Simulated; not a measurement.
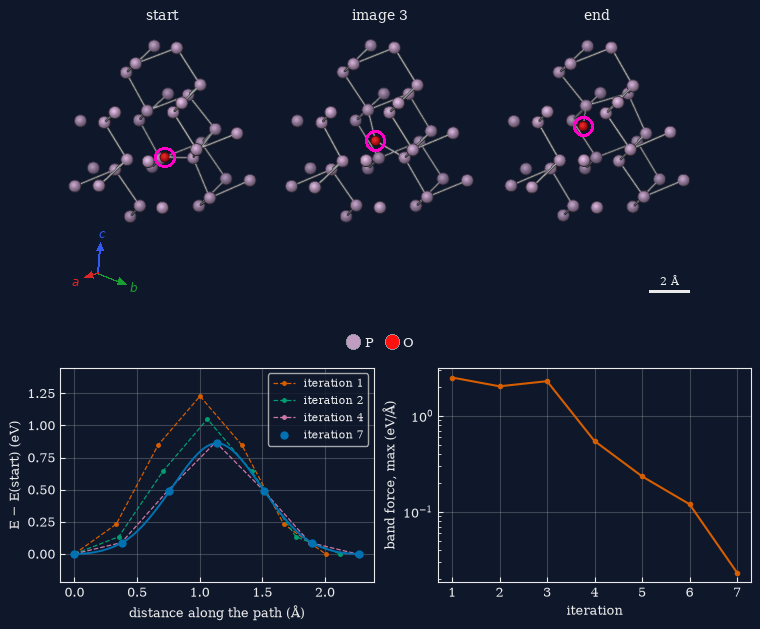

NEB run on a defect cell of composition P$_{24}$O (25 atoms in the cell). Images are numbered from 0 (start) to 6 (end). The plot follows the band through its iterations. A ball-and-stick model of the atoms within 5.1 Å of the middle of the path, seen slightly off an axis. The moving atom is ringed, with any periodic copies. Bonds to atoms that aren't drawn are left out.

Level of theory: DFT PBE+D3(BJ), scalar-relativistic, plane waves, PAW. Settings: plane-wave cutoff 420 eV; k-point mesh 4 × 4 × 4; Gaussian smearing 0.1 eV; 5 movable images; climbing image.

**Did the band converge, and can the barrier be trusted?**

The run is converged, with reservations. The band converged in 7 iterations. The largest component of the band force went from 2.5 to 0.023 eV/Å. The climbing image converged on the top of the path. Its curvatures weren't checked. The first iteration put the highest image at 1.23 eV. The barrier is about 0.86 eV in both directions, with image 3 at the top; the ends have the same energy.

Limits of the set-up: the periodic images lie only 8.3 Å apart, so the values are limited by the cell's size.

The run took 42 min on 4 threads of Arm Neoverse V1 (shared host), peak memory 5 GiB.
